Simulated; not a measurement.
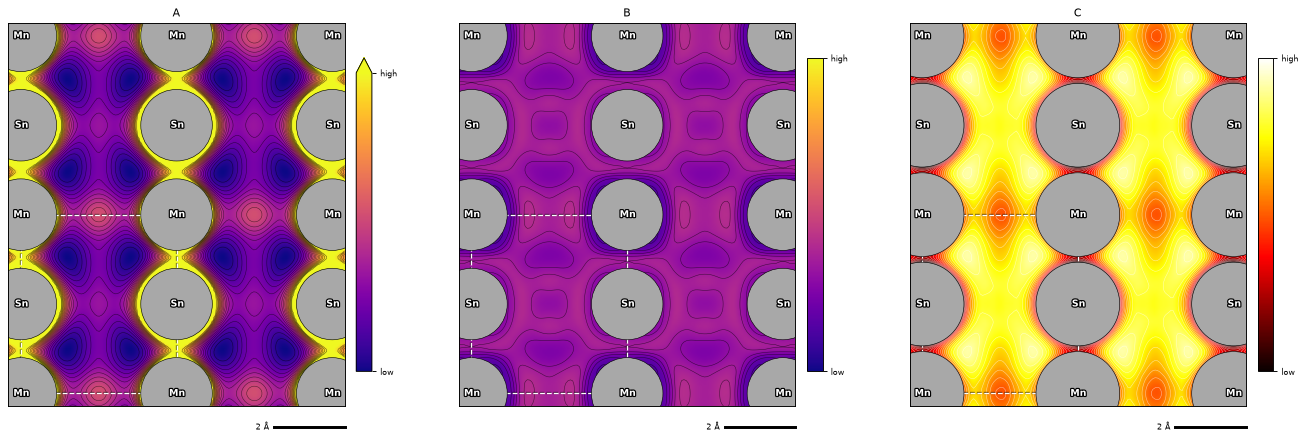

Mn2Sn: 3 fields on the (010) plane of the conventional cell, with unlabelled colour scales. Grey discs cover the atomic cores.

Space group P6₃/mmc; computed without spin polarisation.

Level of theory: DFT PBE, scalar-relativistic, plane waves, PAW.

> The panels show electron localisation function, electrostatic potential energy of an electron and valence pseudo-density in some order. Assign them.

Panel A: valence pseudo-density. Panel B: electron localisation function. Panel C: electrostatic potential energy of an electron (low next to the atoms, rising into the space between them). From the grid: Mn–Sn (2.53 Å): ρ is about 0.39 e/Å³ halfway; the ELF is about 0.35 at the midpoint.

Timing: the PBE cell relaxation behind this (6 atoms in its input) needed 3.3 min on one thread of Arm Neoverse V2, with a peak memory of 0.61 GiB. The host was shared, and the program was a development build.
